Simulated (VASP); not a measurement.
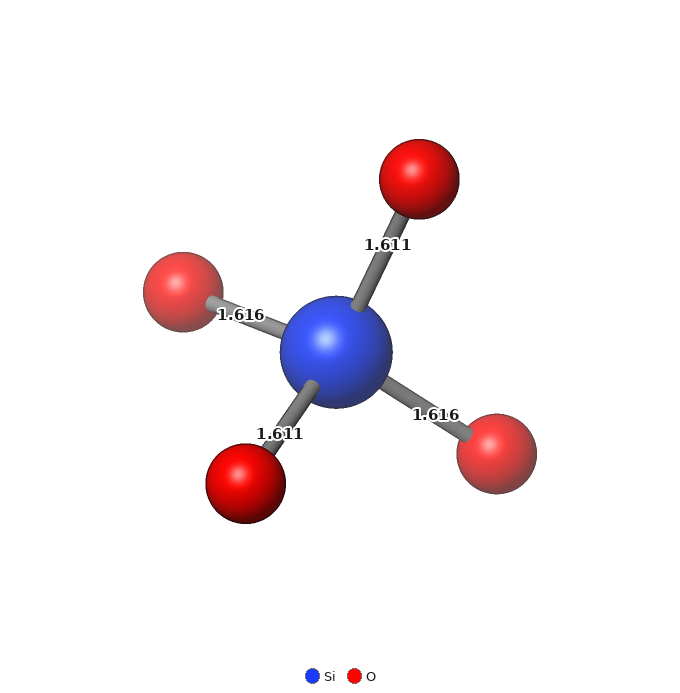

The surroundings of site Si1 (at 0.469, 0.000, 0.667) in SiO2 (P3_221), with bond lengths in Å.

Source of the atomic positions: a cell listed in the Materials Project, as set up for an electronic-structure calculation.

```
CELL_PARAMETERS angstrom
4.91656 0.00000 0.00000
-2.45828 4.25786 0.00000
0.00000 0.00000 5.43163
ATOMIC_POSITIONS crystal
Si 0.46880 0.00000 0.66667
Si 0.53120 0.53120 0.00000
Si 0.00000 0.46880 0.33333
O 0.73144 0.14454 0.45218
O 0.85546 0.58690 0.11885
O 0.41310 0.26856 0.78551
O 0.26856 0.41310 0.21449
O 0.58690 0.85546 0.88115
O 0.14454 0.73144 0.54782
```

Bond valence s = exp((R0 − d)/b), R0 fitted to published crystal structures with b = 0.37 Å; R0 in Å: Si4+–O 1.620.

Calculate the bond-valence sum of Si1 from the bonds drawn.

Answer. 2 × 1.025 + 2 × 1.011 = 4.07 v.u., against a formal valence of 4: a close match.

And over the whole structure?

Answer.
```tsv
site	x, y, z	formal valence	bond-valence sum	difference
Si1	0.469, 0.000, 0.667	+4	4.12	0.12
O1	0.731, 0.145, 0.452	−2	2.06	0.06
```

These sums include all anions within 5 Å. The global instability index (root mean square of the differences over all atoms) is 0.08 v.u.: little strain. The cell was not relaxed for this table, and a volume that is off by a few per cent shifts all sums together.

The PBE single point behind this (9 atoms in its input) took 3.1 min of wall time on one MPI rank of Intel Xeon Platinum 8375C (Ice Lake). Command: `mpirun -np 1 vasp_std > vasp.out`. The host was shared, so the time is rough.
